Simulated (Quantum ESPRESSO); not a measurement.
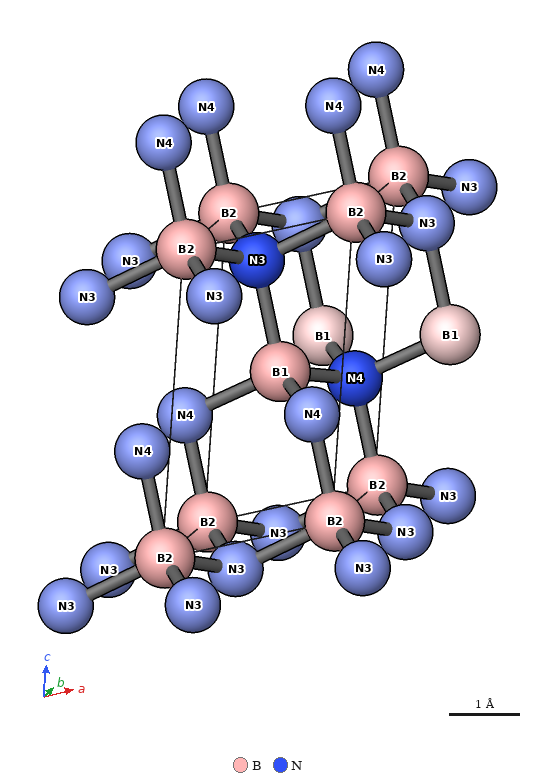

*The input geometry (ball-and-stick view of the cell of the calculation, seen slightly off an axis; neighbours outside the cell are drawn fainter; atoms are numbered from 1 in the order of the input). An atom can appear more than once, as a periodic image.*

Near neighbours in the periodic cell (some may lie outside the picture): B has 4 N at 1.50 to 1.65 Å; N has 4 B at 1.50 to 1.65 Å.

## Geometry relaxation of BN (part 1 of 3)

BN (4 atoms in the cell), computed with Kohn-Sham DFT of a periodic cell, RPBE, GBRV 1.5 LDA, no spin polarisation (Quantum ESPRESSO 7.5).

The structure derives from a Materials Project entry.

**Input file**
```
&CONTROL
  calculation = 'relax'
  prefix = 'pwscf'
  outdir = './tmp'
  pseudo_dir = './pseudo'
  tprnfor = .true.
  disk_io = 'low'
  nstep = 40
  forc_conv_thr = 0.0004
  etot_conv_thr = 1d-05
/
&SYSTEM
  ibrav = 0
  nat = 4
  ntyp = 2
  ecutwfc = 45
  ecutrho = 360
  nbnd = 14
  input_dft = 'rpbe'
  occupations = 'smearing'
  smearing = 'mv'
  degauss = 0.00367493
/
&ELECTRONS
  conv_thr = 8d-10
  electron_maxstep = 120
  mixing_beta = 0.5
/
&IONS
  ion_dynamics = 'bfgs'
/
ATOMIC_SPECIES
B     10.8100 b_lda_v1.4.uspp.F.UPF
N     14.0070 n_lda_v1.2.uspp.F.UPF
CELL_PARAMETERS angstrom
   0.0000000000   -1.8130010000   -1.8130010000
  -1.8130010000    0.0000000000   -1.8130010000
   1.8130010000    1.8130010000   -3.6260020000
ATOMIC_POSITIONS angstrom
B     -0.0117809349   -0.0427792090   -3.5953998304
B     -1.7814716616   -0.0329227565   -1.8328197298
N      0.9092302631    0.9582452890   -4.5250749612
N     -0.9289786666   -0.8825433235   -4.5507134786
K_POINTS automatic
8 8 5 0 0 0
```

Run as:
```bash
OMP_NUM_THREADS=1 pw.x -in pw.in > pw.out
```

**Output**
```
This program is part of the open-source Quantum ESPRESSO suite
     for quantum simulation of materials; please cite
         "P. Giannozzi et al., J. Phys.:Condens. Matter 21 395502 (2009);
         "P. Giannozzi et al., J. Phys.:Condens. Matter 29 465901 (2017);
         "P. Giannozzi et al., J. Chem. Phys. 152 154105 (2020);
          URL
     in publications or presentations arising from this work. More details at

     IMPORTANT: XC functional enforced from input :
     Exchange-correlation= RPBE
                           (   1   4  44   4   0   0   0)
     Any further DFT definition will be discarded
     Please, verify this is what you really want

     G-vector sticks info
     --------------------
     sticks:   dense  smooth     PW     G-vecs:    dense   smooth      PW
     Sum         583     295     97                18641     6561    1297

     Using Slab Decomposition

     bravais-lattice index     =            0
     lattice parameter (alat)  =       4.8452  a.u.
     unit-cell volume          =     160.8610 (a.u.)^3
     number of atoms/cell      =            4
     number of atomic types    =            2
     number of electrons       =        16.00
     number of Kohn-Sham states=           14
     kinetic-energy cutoff     =      45.0000  Ry
     charge density cutoff     =     360.0000  Ry
     scf convergence threshold =      8.0E-10
     mixing beta               =       0.5000
     number of iterations used =            8  plain     mixing
     energy convergence thresh.=      1.0E-05
     force convergence thresh. =      4.0E-04
     Exchange-correlation= RPBE
                           (   1   4  44   4   0   0   0)
     nstep                     =           40

     celldm(1)=   4.845202  celldm(2)=   0.000000  celldm(3)=   0.000000
     celldm(4)=   0.000000  celldm(5)=   0.000000  celldm(6)=   0.000000

     crystal axes: (cart. coord. in units of alat)
               a(1) = (   0.000000  -0.707107  -0.707107 )
               a(2) = (  -0.707107   0.000000  -0.707107 )
               a(3) = (   0.707107   0.707107  -1.414214 )

     reciprocal axes: (cart. coord. in units 2 pi/alat)
               b(1) = (  0.353553 -1.060660 -0.353553 )
               b(2) = ( -1.060660  0.353553 -0.353553 )
               b(3) = (  0.353553  0.353553 -0.353553 )

     PseudoPot. # 1 for B  read from file:
     b_lda_v1.4.uspp.F.UPF
     Pseudo is Ultrasoft + core correction, Zval =  3.0
     Generated by new atomic code, or converted to UPF format
     Using radial grid of  781 points,  4 beta functions with:
                l(1) =   0
                l(2) =   0
                l(3) =   1
                l(4) =   1
     Q(r) pseudized with  8 coefficients,  rinner =    1.100   1.100   1.100

     PseudoPot. # 2 for N  read from file:
     n_lda_v1.2.uspp.F.UPF
     Pseudo is Ultrasoft + core correction, Zval =  5.0
     Generated by new atomic code, or converted to UPF format
     Using radial grid of  729 points,  4 beta functions with:
                l(1) =   0
                l(2) =   0
                l(3) =   1
                l(4) =   1
     Q(r) pseudized with  8 coefficients,  rinner =    0.900   0.900   0.900

     atomic species   valence    mass     pseudopotential
     B                 3.00    10.81000     B ( 1.00)
     N                 5.00    14.00700     N ( 1.00)

     No symmetry found

   Cartesian axes

     site n.     atom                  positions (alat units)
         1        B      tau(   1) = (  -0.0045948  -0.0166848  -1.4022781  )
         2        B      tau(   2) = (  -0.6948097  -0.0128405  -0.7148365  )
         3        N      tau(   3) = (   0.3546181   0.3737349  -1.7648701  )
         4        N      tau(   4) = (  -0.3623203  -0.3442096  -1.7748696  )

     number of k points=   426  Marzari-Vanderbilt smearing, width (Ry)=  0.0037

     Number of k-points >= 100: set verbosity='high' to print them.

     Dense  grid:    18641 G-vectors     FFT dimensions: (  30,  30,  54)

     Smooth grid:     6561 G-vectors     FFT dimensions: (  24,  24,  36)

     Initial potential from superposition of free atoms

     starting charge      15.9995, renormalised to      16.0000
     Starting wfcs are   16 randomized atomic wfcs

     Self-consistent Calculation

     iteration #  1     ecut=    45.00 Ry     beta= 0.50
     Davidson diagonalization with overlap
     ethr =  1.00E-02,  avg # of iterations =  2.8

     total energy              =     -53.55514285 Ry
     estimated scf accuracy    <       0.56703972 Ry

     iteration #  2     ecut=    45.00 Ry     beta= 0.50
     Davidson diagonalization with overlap
     ethr =  3.54E-03,  avg # of iterations =  2.0

     total energy              =     -53.67268214 Ry
     estimated scf accuracy    <       0.05379554 Ry

     iteration #  3     ecut=    45.00 Ry     beta= 0.50
     Davidson diagonalization with overlap
     ethr =  3.36E-04,  avg # of iterations =  2.8

     total energy              =     -53.67746521 Ry
     estimated scf accuracy    <       0.00794231 Ry

     iteration #  4     ecut=    45.00 Ry     beta= 0.50
     Davidson diagonalization with overlap
     ethr =  4.96E-05,  avg # of iterations =  4.6

     total energy              =     -53.67793252 Ry
     estimated scf accuracy    <       0.00048627 Ry

     iteration #  5     ecut=    45.00 Ry     beta= 0.50
     Davidson diagonalization with overlap
     c_bands:  1 eigenvalues not converged
     ethr =  3.04E-06,  avg # of iterations =  4.0

     total energy              =     -53.67800398 Ry
     estimated scf accuracy    <       0.00004482 Ry

     iteration #  6     ecut=    45.00 Ry     beta= 0.50
     Davidson diagonalization with overlap
     c_bands:  1 eigenvalues not converged
     ethr =  2.80E-07,  avg # of iterations =  2.1

     total energy              =     -53.67801449 Ry
     estimated scf accuracy    <       0.00002605 Ry

     iteration #  7     ecut=    45.00 Ry     beta= 0.50
     Davidson diagonalization with overlap
     ethr =  1.63E-07,  avg # of iterations =  1.1

     total energy              =     -53.67801756 Ry
     estimated scf accuracy    <       0.00000089 Ry

     iteration #  8     ecut=    45.00 Ry     beta= 0.50
     Davidson diagonalization with overlap
     ethr =  5.55E-09,  avg # of iterations =  2.1

     total energy              =     -53.67801798 Ry
     estimated scf accuracy    <       0.00000005 Ry

     iteration #  9     ecut=    45.00 Ry     beta= 0.50
     Davidson diagonalization with overlap
     ethr =  3.43E-10,  avg # of iterations =  2.0

     total energy              =     -53.67801800 Ry
     estimated scf accuracy    <          4.3E-09 Ry

     iteration # 10     ecut=    45.00 Ry     beta= 0.50
     Davidson diagonalization with overlap
     ethr =  2.71E-11,  avg # of iterations =  2.1

     End of self-consistent calculation

     Number of k-points >= 100: set verbosity='high' to print the bands.

     the Fermi energy is    13.5502 ev

!    total energy              =     -53.67801800 Ry
     estimated scf accuracy    <          4.7E-10 Ry
     smearing contrib. (-TS)   =       0.00000000 Ry
     internal energy E=F+TS    =     -53.67801800 Ry

     The total energy is F=E-TS. E is the sum of the following terms:
     one-electron contribution =       8.56904694 Ry
     hartree contribution      =       7.45283749 Ry
     xc contribution           =     -17.24396030 Ry
     ewald contribution        =     -52.45594212 Ry

     convergence has been achieved in  10 iterations

     Forces acting on atoms (cartesian axes, Ry/au):

     atom    1 type  1   force =    -0.00093605    0.08014514   -0.05901702
     atom    2 type  1   force =    -0.04046338    0.05250533    0.02991388
     atom    3 type  2   force =     0.00597186   -0.08115066   -0.00614679
     atom    4 type  2   force =     0.03542756   -0.05149980    0.03524992

     Total force =     0.164331     Total SCF correction =     0.000011

     BFGS Geometry Optimization
     Energy error            =      2.7E-02 Ry
     Gradient error          =      8.1E-02 Ry/Bohr

     number of scf cycles    =   1
     number of bfgs steps    =   0

     energy             new  =     -53.6780179957 Ry

     new trust radius        =       0.0995345557 bohr
     new conv_thr            =       0.0000000008 Ry

ATOMIC_POSITIONS (angstrom)
B               -0.0122762706       -0.0003682274       -3.6266302903
B               -1.8028839594       -0.0051381347       -1.8169899859
N                0.9123904367        0.9153022074       -4.5283277020
N               -0.9102312067       -0.9097958453       -4.5320600218

     NEW-OLD atomic charge density approx. for the potential

     Self-consistent Calculation

     iteration #  1     ecut=    45.00 Ry     beta= 0.50
     Davidson diagonalization with overlap
     c_bands:  1 eigenvalues not converged
     c_bands:  1 eigenvalues not converged
     c_bands:  1 eigenvalues not converged
     c_bands:  1 eigenvalues not converged
     c_bands:  1 eigenvalues not converged
     c_bands:  1 eigenvalues not converged
     c_bands:  1 eigenvalues not converged
     c_bands:  1 eigenvalues not converged
     c_bands:  1 eigenvalues not converged
     c_bands:  1 eigenvalues not converged
     c_bands:  1 eigenvalues not converged
     c_bands:  1 eigenvalues not converged
     c_bands:  1 eigenvalues not converged
     c_bands:  1 eigenvalues not converged
     c_bands:  1 eigenvalues not converged
     c_bands:  2 eigenvalues not converged
     c_bands:  1 eigenvalues not converged
     c_bands:  1 eigenvalues not converged
     c_bands:  1 eigenvalues not converged
     c_bands:  1 eigenvalues not converged
     c_bands:  1 eigenvalues not converged
     c_bands:  1 eigenvalues not converged
     c_bands:  1 eigenvalues not converged
     c_bands:  1 eigenvalues not converged
     c_bands:  1 eigenvalues not converged
     c_bands:  1 eigenvalues not converged
     c_bands:  1 eigenvalues not converged
     c_bands:  1 eigenvalues not converged
     c_bands:  1 eigenvalues not converged
     c_bands:  1 eigenvalues not converged
     c_bands:  1 eigenvalues not converged
     c_bands:  1 eigenvalues not converged
     c_bands:  1 eigenvalues not converged
     c_bands:  1 eigenvalues not converged
     c_bands:  1 eigenvalues not converged
     c_bands:  1 eigenvalues not converged
     c_bands:  1 eigenvalues not converged
     c_bands:  1 eigenvalues not converged
     c_bands:  1 eigenvalues not converged
     c_bands:  1 eigenvalues not converged
     c_bands:  1 eigenvalues not converged
     c_bands:  1 eigenvalues not converged
     c_bands:  1 eigenvalues not converged
     c_bands:  1 eigenvalues not converged
     c_bands:  1 eigenvalues not converged
     c_bands:  1 eigenvalues not converged
     c_bands:  1 eigenvalues not converged
     c_bands:  1 eigenvalues not converged
     c_bands:  1 eigenvalues not converged
     c_bands:  1 eigenvalues not converged
     c_bands:  1 eigenvalues not converged
     c_bands:  1 eigenvalues not converged
     c_bands:  1 eigenvalues not converged
     c_bands:  1 eigenvalues not converged
     c_bands:  1 eigenvalues not converged
     ethr =  1.00E-06,  avg # of iterations = 14.9

     total energy              =     -53.69228213 Ry
     estimated scf accuracy    <       0.00400451 Ry

     iteration #  2     ecut=    45.00 Ry     beta= 0.50
     Davidson diagonalization with overlap
     ethr =  2.50E-05,  avg # of iterations =  1.0

     total energy              =     -53.69250018 Ry
     estimated scf accuracy    <       0.00045002 Ry

     iteration #  3     ecut=    45.00 Ry     beta= 0.50
     Davidson diagonalization with overlap
     c_bands:  1 eigenvalues not converged
     ethr =  2.81E-06,  avg # of iterations =  3.6

     total energy              =     -53.69255701 Ry
     estimated scf accuracy    <       0.00003345 Ry

     iteration #  4     ecut=    45.00 Ry     beta= 0.50
     Davidson diagonalization with overlap
     ethr =  2.09E-07,  avg # of iterations =  2.2

     total energy              =     -53.69256246 Ry
     estimated scf accuracy    <       0.00000487 Ry

     iteration #  5     ecut=    45.00 Ry     beta= 0.50
     Davidson diagonalization with overlap
     ethr =  3.05E-08,  avg # of iterations =  1.0

     total energy              =     -53.69256293 Ry
     estimated scf accuracy    <       0.00000022 Ry

     iteration #  6     ecut=    45.00 Ry     beta= 0.50
     Davidson diagonalization with overlap
     ethr =  1.38E-09,  avg # of iterations =  2.0

     total energy              =     -53.69256299 Ry
     estimated scf accuracy    <       0.00000001 Ry

     iteration #  7     ecut=    45.00 Ry     beta= 0.50
     Davidson diagonalization with overlap
     ethr =  9.32E-11,  avg # of iterations =  2.2

     End of self-consistent calculation

     Number of k-points >= 100: set verbosity='high' to print the bands.

     the Fermi energy is    13.3996 ev

!    total energy              =     -53.69256300 Ry
     estimated scf accuracy    <          7.5E-10 Ry
     smearing contrib. (-TS)   =       0.00000000 Ry
     internal energy E=F+TS    =     -53.69256300 Ry

     The total energy is F=E-TS. E is the sum of the following terms:
     one-electron contribution =       8.64545541 Ry
     hartree contribution      =       7.41694530 Ry
     xc contribution           =     -17.23683114 Ry
     ewald contribution        =     -52.51813257 Ry

     convergence has been achieved in   7 iterations

     Forces acting on atoms (cartesian axes, Ry/au):

     atom    1 type  1   force =     0.01375346    0.00295623   -0.00236399
     atom    2 type  1   force =    -0.00972130    0.00663621    0.01070105
     atom    3 type  2   force =    -0.00453097   -0.01623444   -0.00327178
     atom    4 type  2   force =     0.00049881    0.00664200   -0.00506528

     Total force =     0.028659     Total SCF correction =     0.000036
     Energy error            =      1.5E-02 Ry
     Gradient error          =      1.6E-02 Ry/Bohr

     number of scf cycles    =   2
     number of bfgs steps    =   1

     energy             old  =     -53.6780179957 Ry
     energy             new  =     -53.6925629970 Ry

     CASE: energy            _new < energy            _old

     new trust radius        =       0.0208715387 bohr
     new conv_thr            =       0.0000000003 Ry

ATOMIC_POSITIONS (angstrom)
B               -0.0043560682        0.0025255101       -3.6288690963
B               -1.8090919415       -0.0005313266       -1.8103732265
N                0.9098651623        0.9047336405       -4.5303062676
N               -0.9094181526       -0.9067278240       -4.5344594097

     NEW-OLD atomic charge density approx. for the potential

     Self-consistent Calculation

     iteration #  1     ecut=    45.00 Ry     beta= 0.50
     Davidson diagonalization with overlap
     c_bands:  1 eigenvalues not converged
     c_bands:  1 eigenvalues not converged
     ethr =  1.00E-06,  avg # of iterations =  8.7

     total energy              =     -53.69298811 Ry
     estimated scf accuracy    <       0.00027646 Ry

     iteration #  2     ecut=    45.00 Ry     beta= 0.50
     Davidson diagonalization with overlap
     ethr =  1.73E-06,  avg # of iterations =  2.6

     total energy              =     -53.69303970 Ry
     estimated scf accuracy    <       0.00003209 Ry

     iteration #  3     ecut=    45.00 Ry     beta= 0.50
     Davidson diagonalization with overlap
     ethr =  2.01E-07,  avg # of iterations =  1.8

     total energy              =     -53.69304460 Ry
     estimated scf accuracy    <       0.00000401 Ry

     iteration #  4     ecut=    45.00 Ry     beta= 0.50
     Davidson diagonalization with overlap
     ethr =  2.51E-08,  avg # of iterations =  1.5

     total energy              =     -53.69304515 Ry
     estimated scf accuracy    <       0.00000027 Ry

     iteration #  5     ecut=    45.00 Ry     beta= 0.50
     Davidson diagonalization with overlap
     ethr =  1.66E-09,  avg # of iterations =  2.0

     total energy              =     -53.69304521 Ry
     estimated scf accuracy    <       0.00000004 Ry

     iteration #  6     ecut=    45.00 Ry     beta= 0.50
     Davidson diagonalization with overlap
     ethr =  2.66E-10,  avg # of iterations =  2.0

     total energy              =     -53.69304522 Ry
     estimated scf accuracy    <          9.3E-10 Ry

     iteration #  7     ecut=    45.00 Ry     beta= 0.50
     Davidson diagonalization with overlap
     ethr =  5.84E-12,  avg # of iterations =  2.9

     End of self-consistent calculation

     Number of k-points >= 100: set verbosity='high' to print the bands.

     the Fermi energy is    13.3793 ev

!    total energy              =     -53.69304522 Ry
     estimated scf accuracy    <          9.1E-11 Ry
     smearing contrib. (-TS)   =       0.00000000 Ry
     internal energy E=F+TS    =     -53.69304522 Ry

     The total energy is F=E-TS. E is the sum of the following terms:
     one-electron contribution =       8.65093946 Ry
     hartree contribution      =       7.41434119 Ry
     xc contribution           =     -17.23651708 Ry
     ewald contribution        =     -52.52180879 Ry

     convergence has been achieved in   7 iterations

     Forces acting on atoms (cartesian axes, Ry/au):

     atom    1 type  1   force =     0.00254976   -0.00283284    0.00166879
     atom    2 type  1   force =    -0.00175778   -0.00075673   -0.00123788
     atom    3 type  2   force =    -0.00137414    0.00164287   -0.00073036
     atom    4 type  2   force =     0.00058216    0.00194670    0.00029945

     Total force =     0.005643     Total SCF correction =     0.000014
     Energy error            =      4.8E-04 Ry
     Gradient error          =      2.8E-03 Ry/Bohr

     number of scf cycles    =   3
     number of bfgs steps    =   2

     energy             old  =     -53.6925629970 Ry
     energy             new  =     -53.6930452193 Ry

     CASE: energy            _new < energy            _old

     new trust radius        =       0.0040353191 bohr
     new conv_thr            =            5.7E-11 Ry

ATOMIC_POSITIONS (angstrom)
B               -0.0029114227        0.0011612742       -3.6280869272
B               -1.8101494186       -0.0008101977       -1.8109120408
N                0.9091143965        0.9053743465       -4.5307248276
N               -0.9090545551       -0.9057254230       -4.5342842043

     NEW-OLD atomic charge density approx. for the potential

     Self-consistent Calculation

     iteration #  1     ecut=    45.00 Ry     beta= 0.50
     Davidson diagonalization with overlap
     ethr =  1.00E-06,  avg # of iterations =  2.0
```

Run time: the RPBE relaxation behind this (4 atoms in its input) took 5 min of wall time on one thread of AMD EPYC 7R43 (Zen 3). The host was shared, so the time is rough.
